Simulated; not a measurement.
**What a change does: single-point calculation on MnRh**

System: MnRh (2 atoms in the cell).
Method of run 1: DFT PBE, scalar-relativistic, plane waves, PAW, spin-polarised.

The structure derives from an entry of the Crystallography Open Database. Text and figures count atoms from 1; the logs count them from 0 in places.

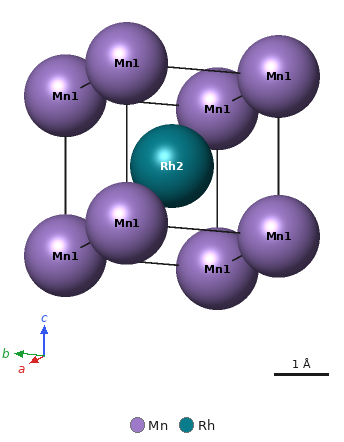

**Figure 1.** The structure (spheres-only view of the cell of the calculation, seen at an oblique angle; atoms are numbered from 1 in the order of the input).

## Input, run 1
```yaml
crystal:
  lattice:
    - [3.0331489216, 0.0, 0.0]
    - [0.0, 3.0331489216, 0.0]
    - [0.0, 0.0, 3.0311109923]
  atoms:
    - { symbol: Mn, position: [0.0, 0.0, 0.0], spin: 3.8 }
    - { symbol: Rh, position: [0.5, 0.5, 0.5], spin: 0.6 }
basis:
  ecutwfc: 420
kpoints:
  mp_grid: { grid: [14, 14, 14] }
hamiltonian:
  xc: pbe
scf:
  occupations: { method: gaussian, width: 0.1 }
output:
  forces: true
  stress: true
  eigenvalues: true
  populations: true
magnetization:
  spin_polarized: true
```

Hardware: 1 thread of an Arm (aarch64) CPU, shared host.

## Output, shortened to warnings, some set-up lines, iterations and results (run 1)
```
Basis set: ecut = 420 eV, 515 PW (Γ), exchange–correlation on 48×48×48 points (8 copies of the dense FFT grid, shifted against one another)
Symmetry: 16 space group operations
k-points: 288 of 2744
Initial density: superposition of atomic densities (chi_scale 0.1, normalization cell)
[...]
SCF iter   1: F=—  HF=-10302.681834 eV  |F-HF|=—  |Δ(HF+E_count)|=         —  Δρ=5.42e-2 (↑4.90e-2 ↓5.42e-2)  dr2=2.62e0  dr2_m=1.26e-1  M=3.969 μB ∫|m|=3.989 μB  β_m=0.30  …
SCF iter   2: F=—  HF=-10302.042236 eV  |F-HF|=—  |Δ(HF+E_count)|=   6.40e-1  Δρ=3.50e-2 (↑2.73e-2 ↓3.50e-2)  dr2=9.88e-1  dr2_m=5.93e-2  M=4.022 μB ∫|m|=4.051 μB  β_m=0.49  …
SCF iter   3: F=—  HF=-10302.055257 eV  |F-HF|=—  |Δ(HF+E_count)|=   1.30e-2  Δρ=1.86e-2 (↑1.86e-2 ↓1.44e-2)  dr2=2.80e-1  dr2_m=7.18e-3  M=4.068 μB ∫|m|=4.116 μB  β_m=0.41  …
SCF iter   4: F=—  HF=-10302.001588 eV  |F-HF|=—  |Δ(HF+E_count)|=   5.37e-2  Δρ=1.07e-2 (↑1.07e-2 ↓6.14e-3)  dr2=1.86e-2  dr2_m=1.13e-2  M=4.085 μB ∫|m|=4.137 μB  β_m=0.51  …
SCF iter   5: F=—  HF=-10302.044165 eV  |F-HF|=—  |Δ(HF+E_count)|=   4.26e-2  Δρ=4.59e-3 (↑4.59e-3 ↓2.26e-3)  dr2=4.86e-3  dr2_m=1.91e-3  M=4.094 μB ∫|m|=4.152 μB  β_m=0.75  …
SCF iter   6: F=—  HF=-10302.052533 eV  |F-HF|=—  |Δ(HF+E_count)|=   8.37e-3  Δρ=1.16e-3 (↑1.16e-3 ↓8.45e-4)  dr2=7.62e-4  dr2_m=7.43e-5  M=4.098 μB ∫|m|=4.161 μB  β_m=0.79  …
SCF iter   7: F=—  HF=-10302.052778 eV  |F-HF|=—  |Δ(HF+E_count)|=   2.45e-4  Δρ=2.70e-4 (↑2.24e-4 ↓2.70e-4)  dr2=1.10e-5  dr2_m=1.33e-5  M=4.097 μB ∫|m|=4.161 μB  β_m=0.89  …
SCF iter   8: F=—  HF=-10302.052780 eV  |F-HF|=—  |Δ(HF+E_count)|=   2.25e-6  Δρ=1.02e-4 (↑1.02e-4 ↓7.55e-5)  dr2=1.16e-5  dr2_m=9.94e-8  M=4.097 μB ∫|m|=4.161 μB  β_m=0.77  …
SCF iter   9: F=—  HF=-10302.052780 eV  |F-HF|=—  |Δ(HF+E_count)|=   5.77e-7  Δρ=4.33e-5 (↑4.33e-5 ↓3.62e-5)  dr2=2.31e-6  dr2_m=8.51e-9  M=4.097 μB ∫|m|=4.161 μB  β_m=0.88  …
SCF iter  10: F=—  HF=-10302.052780 eV  |F-HF|=—  |Δ(HF+E_count)|=   1.27e-7  Δρ=3.65e-6 (↑3.65e-6 ↓1.24e-6)  dr2=4.13e-9  dr2_m=9.33e-10  M=4.097 μB ∫|m|=4.161 μB  β_m=0.84  …
SCF iter  11: F=-10302.052780 eV  HF=-10302.052780 eV  |F-HF|=3.64e-12  |Δ(HF+E_count)|=  2.73e-10  Δρ=3.80e-7 (↑3.80e-7 ↓3.60e-7)  dr2=3.14e-11  dr2_m=1.67e-11  M=4.097 μB …
SCF 1 converged in 11 iterations: F = -10302.052780 eV  dr2 = 3.14e-11
SCF converged after 11 iterations
Magnetization: 4.0971 μB (18.0485 up, 13.9515 down)
Absolute magnetization: 4.1607 μB (∫|ρ↑−ρ↓|, with the PAW one-centre terms)
Spin contamination: 0.1152 ħ² per cell (⟨S²⟩ above its minimum at these occupations)
Per-site moments (μB) at R_I (Å): [(3.4591402370934743, 1.0833057888832518), (0.5417263758999579, 1.0833057888832518)]
Free energy (F): -10302.052780 eV
Harris-Foulkes:  -10302.052780 eV  (|F-HF|=3.64e-12)
Internal energy: -10302.045215 eV  (E = F + TS)
E sigma→0 (E₀):  -10302.048997 eV
Entropy (-TS):   -0.007565 eV (-3.782 meV/atom)
Fermi energy:    18.592232 eV
--- Per-component energies (eV) ---
  E_band       = -325.346159
  E_kinetic    = 874.734040
  E_local      = -3434.923731  (includes V_loc(G=0)·N_el)
  E_nonlocal   = 600.883767
  E_hartree    = 1314.774747
  E_xc         = -334.721489
  E_vxc        = -422.881706  (∫ρ·V_xc dr)
  E_paw        = -4889.229114  (= ΣΔE_a)
  E_vpaw       = -572.708737  (= ΣTr[D̂ρ^β])
  E_aug_tail   = 0.000840  (compensation charges beyond the density's cutoff)
  E_ewald      = -4433.564275
  E_smearing   = -0.007565  (= −TS)
  E_closure    = -0.000000  (closes the sum)
  Σ components = -10302.052780   (vs F -10302.052780, Δ=0.00e0)
--- Forces (eV/Å), atoms counted from 1 ---
  atom   1  Mn     0.00000000     0.00000000     0.00000000
  atom   2  Rh     0.00000000    -0.00000000     0.00000000
  max |Σ_I F_I| component: 8.84e-29 eV/Å
--- Stress (GPa, compression-positive) ---
       -0.010298       0.000000       0.000000
        0.000000      -0.010298       0.000000
        0.000000       0.000000       0.071625
  P = ⅓ Tr σ = 0.0170 GPa (0.170 kbar)
--- Löwdin populations: 2 sites ---
  site symbol       q [e]    m [muB]
     0     Mn     14.4778     3.6271
     1     Rh     17.2300     0.5026
  spilling = 0.009132 (of n_electrons = 32.000000)
```

Run 2 used a changed input.

## The two runs side by side

| quantity | run 1 | run 2 |
| --- | --- | --- |
| outcome | converged | converged |
| free energy per atom (eV) | −5151.0264 | −5151.0251 |
| energy per atom, smearing taken to zero (eV) | −5151.0245 | −5151.0233 |
| gap on the mesh (eV) | 0.00 | 0.00 |
| net moment of the cell (μB) | 4.10 | 4.09 |
| absolute moment of the cell (μB) | 4.16 | 4.15 |
| pressure (GPa) | 0.02 | 1.93 |
| volume per atom (Å³) | 13.94 | 13.80 |
| largest force (eV/Å) | 0.000 | 0.000 |
| SCF iterations | 11 | 11 |
| irreducible k-points | 288 | 288 |
| plane waves at Γ | 515 | 515 |
| wall time (shared host) | 37 s | 37 s |

Which change of the input explains these differences?

The change (lines with − go, lines with + come):
```diff
-    - [0.0, 0.0, 3.0311109923]
+    - [0.0, 0.0, 3.0007998824]
```

With the same functional and potentials, run 2 lies 1.2 meV per atom higher. The pressure goes from 0.02 to 1.93 GPa. The volume per atom goes from 13.94 to 13.80 Å³. The number of SCF iterations is the same.

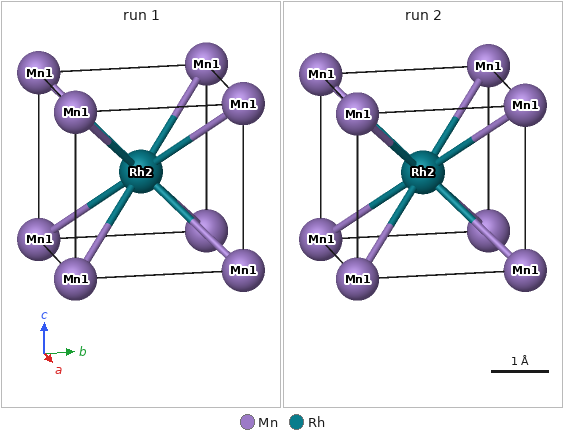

**Figure 2.** The two input geometries at one scale (ball-and-stick view of the cell of the calculation, seen slightly off an axis). The atoms keep their places relative to the cell (all moves are under 0.005 Å). Cell: a = b stay at 3.033 Å, c 3.031 → 3.001 Å (−1.0 %). Volume −1.0 %. Among the contacts that change: Mn1–Rh2 2.626 → 2.617 Å.

## Output, shortened to warnings, some set-up lines, iterations and results (run 2)
```
Basis set: ecut = 420 eV, 515 PW (Γ), exchange–correlation on 48×48×48 points (8 copies of the dense FFT grid, shifted against one another)
Symmetry: 16 space group operations
k-points: 288 of 2744
Initial density: superposition of atomic densities (chi_scale 0.1, normalization cell)
[...]
SCF iter   1: F=—  HF=-10302.693202 eV  |F-HF|=—  |Δ(HF+E_count)|=         —  Δρ=5.50e-2 (↑4.98e-2 ↓5.50e-2)  dr2=2.65e0  dr2_m=1.31e-1  M=3.959 μB ∫|m|=3.978 μB  β_m=0.30  …
SCF iter   2: F=—  HF=-10302.036540 eV  |F-HF|=—  |Δ(HF+E_count)|=   6.57e-1  Δρ=3.56e-2 (↑2.75e-2 ↓3.56e-2)  dr2=1.01e0  dr2_m=5.92e-2  M=4.012 μB ∫|m|=4.040 μB  β_m=0.49  …
SCF iter   3: F=—  HF=-10302.054062 eV  |F-HF|=—  |Δ(HF+E_count)|=   1.75e-2  Δρ=1.93e-2 (↑1.93e-2 ↓1.46e-2)  dr2=2.95e-1  dr2_m=7.61e-3  M=4.063 μB ∫|m|=4.109 μB  β_m=0.41  …
SCF iter   4: F=—  HF=-10301.996976 eV  |F-HF|=—  |Δ(HF+E_count)|=   5.71e-2  Δρ=1.06e-2 (↑1.06e-2 ↓6.27e-3)  dr2=1.79e-2  dr2_m=1.12e-2  M=4.078 μB ∫|m|=4.128 μB  β_m=0.51  …
SCF iter   5: F=—  HF=-10302.041625 eV  |F-HF|=—  |Δ(HF+E_count)|=   4.46e-2  Δρ=4.44e-3 (↑4.44e-3 ↓2.26e-3)  dr2=4.63e-3  dr2_m=1.79e-3  M=4.087 μB ∫|m|=4.144 μB  β_m=0.76  …
SCF iter   6: F=—  HF=-10302.050049 eV  |F-HF|=—  |Δ(HF+E_count)|=   8.42e-3  Δρ=1.24e-3 (↑1.24e-3 ↓9.03e-4)  dr2=8.43e-4  dr2_m=8.05e-5  M=4.092 μB ∫|m|=4.153 μB  β_m=0.79  …
SCF iter   7: F=—  HF=-10302.050289 eV  |F-HF|=—  |Δ(HF+E_count)|=   2.40e-4  Δρ=2.87e-4 (↑2.67e-4 ↓2.87e-4)  dr2=1.39e-5  dr2_m=1.60e-5  M=4.090 μB ∫|m|=4.152 μB  β_m=0.89  …
SCF iter   8: F=—  HF=-10302.050289 eV  |F-HF|=—  |Δ(HF+E_count)|=   1.43e-7  Δρ=1.11e-4 (↑1.11e-4 ↓7.64e-5)  dr2=1.30e-5  dr2_m=1.30e-7  M=4.091 μB ∫|m|=4.153 μB  β_m=0.78  …
SCF iter   9: F=—  HF=-10302.050288 eV  |F-HF|=—  |Δ(HF+E_count)|=   6.52e-7  Δρ=4.52e-5 (↑4.52e-5 ↓3.64e-5)  dr2=2.44e-6  dr2_m=1.22e-8  M=4.090 μB ∫|m|=4.153 μB  β_m=0.89  …
SCF iter  10: F=—  HF=-10302.050288 eV  |F-HF|=—  |Δ(HF+E_count)|=   1.32e-7  Δρ=4.00e-6 (↑4.00e-6 ↓1.86e-6)  dr2=1.03e-8  dr2_m=5.46e-10  M=4.090 μB ∫|m|=4.153 μB  β_m=0.86  …
SCF iter  11: F=-10302.050288 eV  HF=-10302.050288 eV  |F-HF|=2.41e-8  |Δ(HF+E_count)|=   1.35e-9  Δρ=5.14e-6 (↑3.06e-6 ↓5.14e-6)  dr2=2.61e-8  dr2_m=3.13e-10  M=4.090 μB …
SCF 1 converged in 11 iterations: F = -10302.050288 eV  dr2 = 2.61e-8
SCF converged after 11 iterations
Magnetization: 4.0904 μB (18.0452 up, 13.9548 down)
Absolute magnetization: 4.1526 μB (∫|ρ↑−ρ↓|, with the PAW one-centre terms)
Spin contamination: 0.1120 ħ² per cell (⟨S²⟩ above its minimum at these occupations)
Per-site moments (μB) at R_I (Å): [(3.4416383487577193, 1.0797100763433878), (0.5505776175257703, 1.0797100763433878)]
Free energy (F): -10302.050288 eV
Harris-Foulkes:  -10302.050288 eV  (|F-HF|=2.41e-8)
Internal energy: -10302.042766 eV  (E = F + TS)
E sigma→0 (E₀):  -10302.046527 eV
Entropy (-TS):   -0.007522 eV (-3.761 meV/atom)
Fermi energy:    18.838533 eV
--- Per-component energies (eV) ---
  E_band       = -318.509999
  E_kinetic    = 875.233936
  E_local      = -3412.289868  (includes V_loc(G=0)·N_el)
  E_nonlocal   = 600.782236
  E_hartree    = 1306.766666
  E_xc         = -334.945244
  E_vxc        = -423.187946  (∫ρ·V_xc dr)
  E_paw        = -4889.160017  (= ΣΔE_a)
  E_vpaw       = -572.582004  (= ΣTr[D̂ρ^β])
  E_aug_tail   = 0.000840  (compensation charges beyond the density's cutoff)
  E_ewald      = -4448.431314
  E_smearing   = -0.007522  (= −TS)
  E_closure    = -0.000000  (closes the sum)
  Σ components = -10302.050288   (vs F -10302.050288, Δ=0.00e0)
--- Forces (eV/Å), atoms counted from 1 ---
  atom   1  Mn     0.00000000     0.00000000     0.00000000
  atom   2  Rh    -0.00000000    -0.00000000     0.00000000
  max |Σ_I F_I| component: 1.26e-29 eV/Å
--- Stress (GPa, compression-positive) ---
        1.477997       0.000000       0.000000
        0.000000       1.477997       0.000000
        0.000000       0.000000       2.819205
  P = ⅓ Tr σ = 1.9251 GPa (19.251 kbar)
--- Löwdin populations: 2 sites ---
  site symbol       q [e]    m [muB]
     0     Mn     14.4824     3.6100
     1     Rh     17.2253     0.5131
  spilling = 0.009137 (of n_electrons = 32.000000)
```
